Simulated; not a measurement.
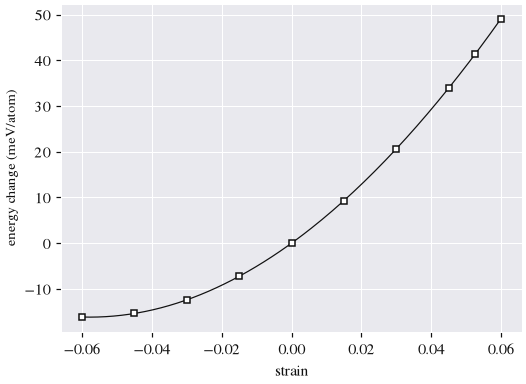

Plotted: energy change against strain.

Calculation: homogeneous strain of a crystal along one Voigt pattern with engineering shear, fractional coordinates fixed, by plane-wave density functional theory with PAW datasets, free energies less that of the undisturbed cell; scalar-relativistic. Level: r2SCAN, no spin polarisation.

> For which of these solids was it computed?
A. TaRu, Cmmm (No. 65), 16.1 Å³/atom, strain pattern [0, 1, 0, 0, 0, 0]
B. SnO₂, R-3m (No. 166), 14.5 Å³/atom, strain pattern [0, 0, 1, 0, 0, 0]
C. C, Fd-3m (No. 227), 5.7 Å³/atom, strain pattern [1, -1, 0, 0, 0, 0]

B, SnO₂: energy change from −16.16 meV/atom to 49.11 meV/atom. The others give: TaRu, energy change from 0 meV/atom to 420 meV/atom; C, energy change from 0 meV/atom to 774 meV/atom.

For C, limits of the calculation: gap closes along the scan on a mesh chosen for the insulator; reference crystal is not relaxed.

For SnO₂, limits of the calculation: reference crystal is not relaxed.

For TaRu, limits of the calculation: reference crystal is not relaxed.

Time and hardware: 25 of the runs behind this (r2SCAN single point; inputs of 2 to 3 atoms) took 1.4 s to 2.1 min of wall time each (median 13 s), on one thread of various Intel Xeon processors. The hosts were shared, and the program was a development build.
